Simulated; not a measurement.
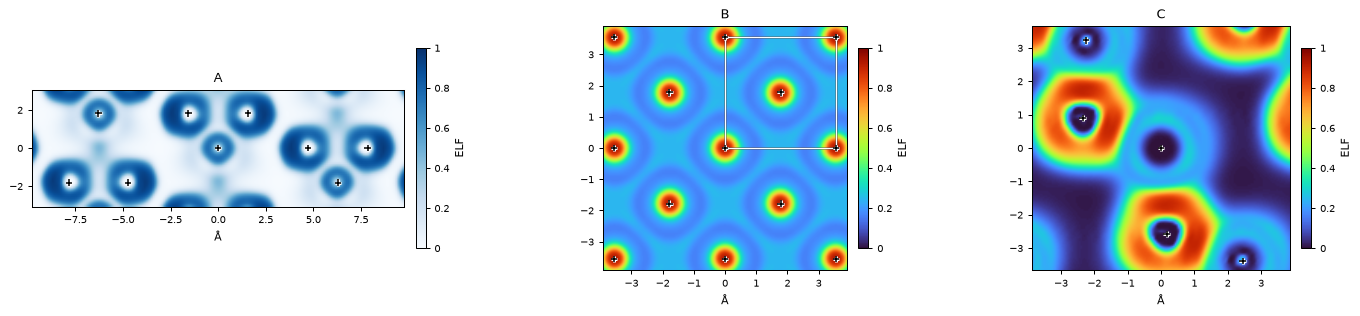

The ELF of 3 systems, each on a plane through atoms (crosses mark nuclei in the plane).

These are results of an electronic-structure code, DFT PBEsol, scalar-relativistic, plane waves, PAW, not measurements.

System 1: Cu, the (010) plane of the conventional cell. Space group Fm-3m; computed without spin polarisation.

System 2: InGaP2, the (11̄0) plane of the conventional cell. Space group P1; a structure from a database of computed crystals, not necessarily the ambient phase; changed on purpose from its base cell (all atoms moved at random (sigma 0.06 A a component)); not relaxed (largest force 1.1 eV/Å); computed pressure about −3 GPa in this cell.

System 3: MoS2, the (110) plane of the conventional cell. Space group R3m; a cell that goes back to a database of computed crystals (as listed there, or changed since), not necessarily the ambient phase; computed without spin polarisation.

```
Mo S
1.0
     3.14307    0.00000    0.00000
    -1.57153    2.72198    0.00000
     0.00000    0.00000   18.85518
Mo S
3 6
Direct
  0.66667 0.33333 0.33310
  0.33333 0.66667 0.66643
  0.00000 0.00000 0.99977
  0.33333 0.66667 0.08242
  0.00000 0.00000 0.41575
  0.66667 0.33333 0.74908
  0.00000 0.00000 0.25048
  0.66667 0.33333 0.58382
  0.33333 0.66667 0.91715
```

Which map belongs to which system?

Panel A is system 3, MoS2: the plane holds Mo and S. Mo–S (2.39 Å): the ELF peaks at about 0.85 in the valence shell of S, 0.8 Å from its nucleus, and is about 0.45 at the midpoint. Panel B is system 1, Cu: the plane holds Cu. Cu–Cu (2.52 Å): the ELF is about 0.20 at the midpoint: no shared electron pair shows on this line. Panel C is system 2, InGaP2: the plane holds In, Ga and P. Ga–P (2.34 Å): the ELF peaks at about 0.90 between the atoms: localised, covalent bonding.

Wall time of the runs: PBEsol single point (4 atoms), 56 s on 2 threads; PBEsol cell relaxation (2 runs), 2.3 s to 3.3 min each on 1 to 4 threads. They ran on Arm Neoverse V2 or Intel Xeon 6975P-C (Granite Rapids). Launch command of the longest: `dft run input.yaml --threads 1 --pin off --max-ram 2560MiB --backend cpu --events-out ev --progress --plain --runs-dir out`. Each time covers all that its run computed. The hosts were shared with other jobs. The program was a development build.
